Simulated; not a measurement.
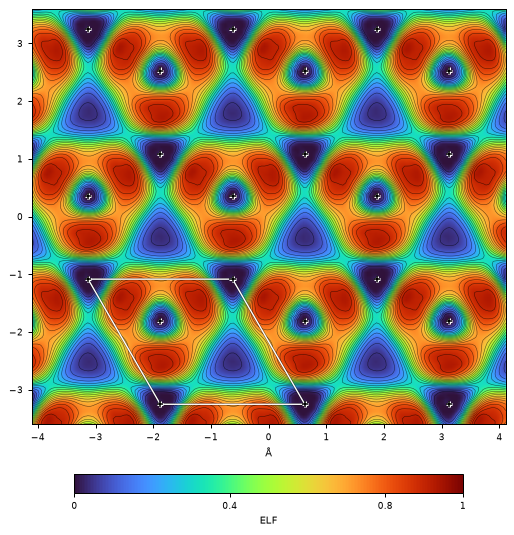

The electron localisation function on a plane through atoms (crosses mark nuclei in the plane).

Computed with DFT PBEsol, scalar-relativistic, plane waves, PAW.

Candidates:
A. BN, a = 2.50 Å, b = 2.50 Å, c = 10.44 Å, α = 90.00°, β = 90.00°, γ = 120.00°. Space group R3m; a cell that goes back to a database of computed crystals (as listed there, or changed since), not necessarily the ambient phase.
B. Hf2Si, a = 6.55 Å, b = 6.55 Å, c = 5.17 Å, α = 90.00°, β = 90.00°, γ = 90.00°. Space group I4/mcm; a cell that goes back to a database of computed crystals (as listed there, or changed since), not necessarily the ambient phase; computed pressure about −2 GPa in this cell.

Question: Which system is this?

Answer: Candidate A: BN on the (001) plane of the conventional cell, which holds B and N. B–N (1.45 Å): the ELF peaks at about 0.95 between the atoms (a shared but strongly polarised pair).

Wall-clock times: PBEsol cell relaxation (2 atoms), 37 s on one thread of Arm Neoverse V2; PBEsol single point (6 atoms), 1.8 min on one thread of Intel Xeon at 2.7 GHz. The times give a sense of scale, and aren't a controlled comparison. The hosts were shared, so the times are rough. The program was a development build.
